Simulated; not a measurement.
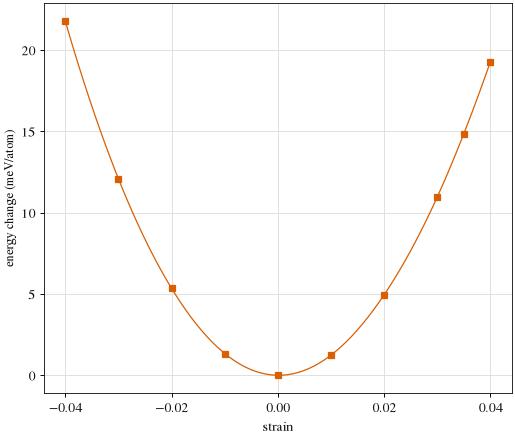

Plotted: energy change against strain for SiO₂, space group P6_222 (No. 180).

Starting cell:
```yaml
crystal:
  lattice:
    - [5.10490, 0.00000, 0.00000]
    - [-2.55245, 4.42097, 0.00000]
    - [0.00000, 0.00000, 5.58469]
  atoms:
    - { symbol: Si, position: [0.50000, 0.00000, 0.00000] }
    - { symbol: Si, position: [0.50000, 0.50000, 0.33333] }
    - { symbol: Si, position: [0.00000, 0.50000, 0.66667] }
    - { symbol: O, position: [0.41593, 0.20796, 0.16667] }
    - { symbol: O, position: [0.20796, 0.41593, 0.50000] }
    - { symbol: O, position: [0.79204, 0.20796, 0.83333] }
    - { symbol: O, position: [0.58407, 0.79204, 0.16667] }
    - { symbol: O, position: [0.79204, 0.58407, 0.50000] }
    - { symbol: O, position: [0.20796, 0.79204, 0.83333] }
```

Calculation: homogeneous strain of a crystal along one Voigt pattern with engineering shear, fractional coordinates fixed, by plane-wave density functional theory with PAW datasets, free energies less that of the undisturbed cell, pressure positive in compression; scalar-relativistic. Level: PBE, no spin polarisation.

- wave cutoff: 420 eV
- k mesh: 6×6×4
- occupations: Gaussian
- smearing width: 0.05 eV
- k shift: (0, 0, 0) (mesh steps)
- start: relaxed
- strain pattern: (1, 0, 0, 0, 0, 0) (xx yy zz yz xz xy with engineering shear)

From this curve and the settings, what does the calculation give for the tensile stress summed over the strain pattern, pressure and gap on the k mesh at the same points?

The tensile stress summed over the strain pattern rises from −12.8 GPa at strain −0.040 to 10.7 GPa at 0.040, and changes sign near 0.000. The pressure falls from 7.7 GPa at strain −0.040 to −6.2 GPa at 0.040, and changes sign near 0.000. The gap on the k mesh stays open and runs from 5.716 eV at strain −0.040 to 5.201 eV at 0.040.

```csv
strain,tensile stress summed over the strain pattern (GPa),pressure (GPa),gap on the k mesh (eV)
-0.040,-12.8,7.7,5.716
-0.030,-9.4,5.7,5.684
-0.020,-6.1,3.7,5.646
-0.010,-3.0,1.8,5.604
0.000,0.0,0.0,5.553
0.010,2.8,-1.7,5.474
0.020,5.6,-3.3,5.389
0.030,8.2,-4.8,5.298
0.035,9.5,-5.5,5.250
0.040,10.7,-6.2,5.201
```

Time and hardware: 10 of the runs behind this (PBE single point; inputs of 9 atoms) took 5.2 to 8 s of wall time each (median 6.7 s), on 2 threads of Arm Neoverse V1. Launch command: `dft run input.yaml --threads 2 --pin off --max-ram 5120MiB --backend cpu --events-out ev --progress --plain --runs-dir out`. The hosts were shared, so the times are rough. The program was a development build.
